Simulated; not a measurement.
# Calculations on ScCu

## 1. Vibrations

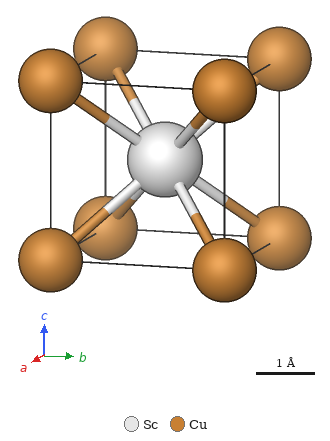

Lattice vibrations of crystalline ScCu, space group Pm-3m (No. 221), at the zone centre. The picture is a ball-and-stick view of the cell of the calculation, seen slightly off an axis.

Computed with DFT LDA, scalar-relativistic, plane waves, PAW. (plane-wave cutoff 420 eV; k-point mesh 14 × 14 × 14; occupations fermi dirac; smearing width 0.15 eV; no spin polarisation)

The frequencies depend somewhat on the k-mesh and the smearing.

Question: Give the spectrum at this point.

Answer: The calculation's cell holds 2 atoms, so there are 3 optical modes, in 1 level. The optical modes span T₁u. No level is unstable.

```
level  symmetry  frequency (cm⁻¹)         activity
    1       T₁u               198  infrared-active
```

In this calculation the crystal has no gap, so free carriers would screen its infrared response.

The displacement patterns (one member of each degenerate set):

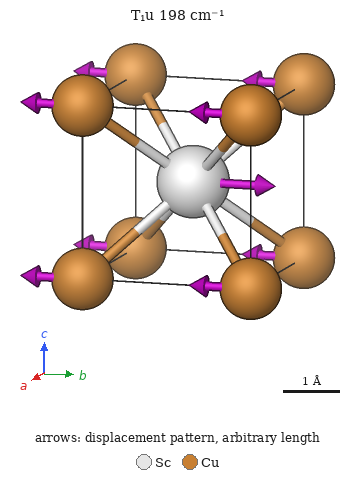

## 2. Vibrations

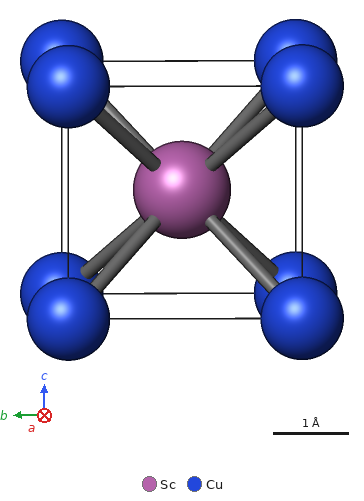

Phonons of a crystal of ScCu relaxed at 2 GPa, space group Pm-3m (No. 221), at the zone centre. Style: ball-and-stick. Shown: the cell of the calculation, from a free direction.

All numbers below come from DFT LDA, scalar-relativistic, plane waves, PAW.

Input
```yaml
crystal:
  lattice:
    - [3.1492370622, 0.0, 0.0]
    - [0.0, 3.1492370622, 0.0]
    - [0.0, 0.0, 3.1492370622]
  atoms:
    - { symbol: Sc, position: [0.5, 0.5, 0.5] }
    - { symbol: Cu, position: [0.0, 0.0, 0.0] }
basis:
  ecutwfc: 420
kpoints:
  mp_grid: { grid: [14, 14, 14] }
hamiltonian:
  xc: lda
scf:
  occupations: { method: fermi_dirac, width: 0.15 }
output:
  eigenvalues: true
phonons:
  method: dfpt
  eigenvectors: true
```

Command:
```bash
dft run input.yaml --threads 1 --pin off --max-ram 3072MiB --backend cpu --events-out ev --progress --plain --runs-dir out
```

The frequencies depend somewhat on the k-mesh and the smearing.

**Which optical modes does it have, at what frequencies, and is it stable there?**

The calculation's cell holds 2 atoms, so there are 3 optical modes, in 1 level. The optical modes span T₁u. No level is unstable.

| level | symmetry | frequency (cm⁻¹) | activity |
| --- | --- | --- | --- |
| 1 | T₁u | 205 | infrared-active |

In this calculation the crystal has no gap, so free carriers would screen its infrared response.

The displacement patterns (one member of each degenerate set):

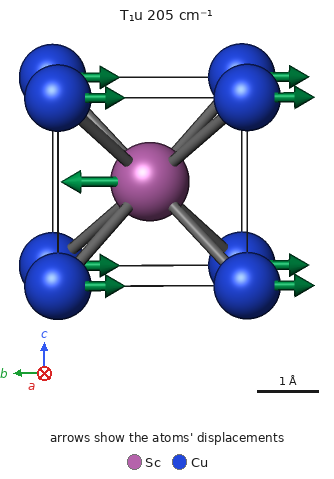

## 3. One mode

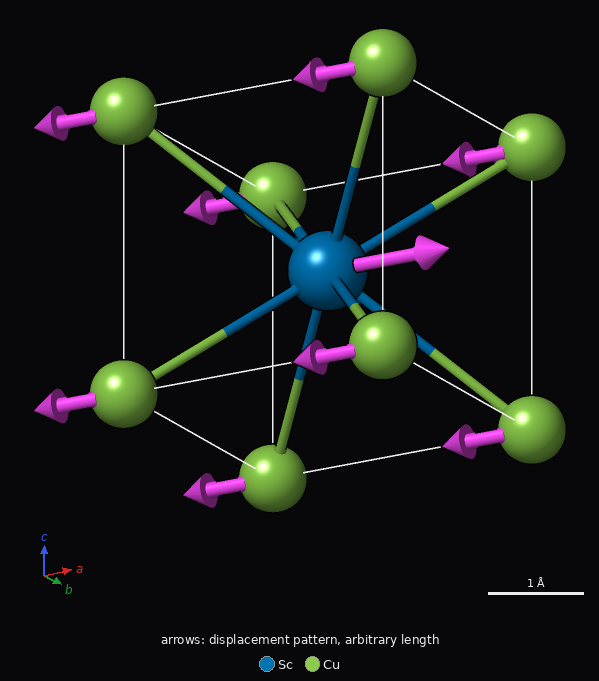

One vibrational mode of a crystal of ScCu at 0.98 times its rest volume at the zone centre. Displacements are drawn as pink arrows; their common scale and sign are arbitrary. The picture is a ball-and-stick view of the cell of the calculation, seen from a free direction.

These are results of DFT LDA, scalar-relativistic, plane waves, PAW, not measurements. Settings: plane-wave cutoff 420 eV; k-point mesh 14 × 14 × 14; occupations fermi dirac; smearing width 0.15 eV; no spin polarisation.

The frequencies depend somewhat on the k-mesh and the smearing.

**What mode is this, and where does it lie in the spectrum?**

This is the T₁u mode (triply degenerate; one member of the set is drawn) at 6.18 THz, the only optical level, infrared-active by symmetry. The Sc sublattice moves against the Cu sublattice, along a; the kinetic energy is shared as Sc 59 %, Cu 41 %. In this calculation the crystal has no gap, so free carriers would screen its infrared response.

## 4. One mode

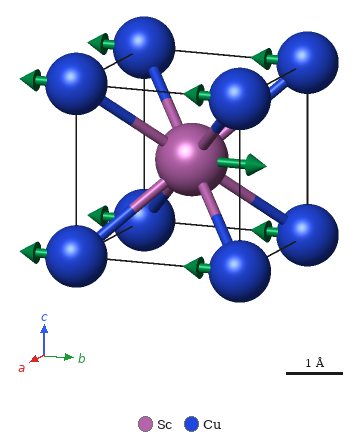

One vibrational mode of crystalline ScCu at 1.02 times its rest volume at the zone centre. Displacements are drawn as green arrows; their common scale and sign are arbitrary. The picture is a ball-and-stick view of the cell of the calculation, seen slightly off an axis.

Method: DFT LDA, scalar-relativistic, plane waves, PAW.

The input:
```yaml
crystal:
  lattice:
    - [3.1891820331, 0.0, 0.0]
    - [0.0, 3.1891820331, 0.0]
    - [0.0, 0.0, 3.1891820331]
  atoms:
    - { symbol: Sc, position: [0.5, 0.5, 0.5] }
    - { symbol: Cu, position: [0.0, 0.0, 0.0] }
basis:
  ecutwfc: 420
kpoints:
  mp_grid: { grid: [14, 14, 14] }
hamiltonian:
  xc: lda
scf:
  occupations: { method: fermi_dirac, width: 0.15 }
output:
  eigenvalues: true
phonons:
  method: dfpt
  eigenvectors: true
```

Launched with:
```bash
dft run input.yaml --threads 1 --pin off --max-ram 3072MiB --backend cpu --events-out ev --progress --plain --runs-dir out
```

The frequencies depend somewhat on the k-mesh and the smearing.

Question: What mode is this, and where does it lie in the spectrum?

Answer: This is the T₁u mode (triply degenerate; one member of the set is drawn) at 191 cm⁻¹, the only optical level, infrared-active by symmetry. The Sc sublattice moves against the Cu sublattice, along b; the kinetic energy is shared as Sc 59 %, Cu 41 %. In this calculation the crystal has no gap, so free carriers would screen its infrared response.

Cost: 4 timed runs behind this (LDA phonon) needed 54 to 59 s of wall time each, on one thread of Arm Neoverse V1. The hosts were shared with other jobs. The program was a development build.
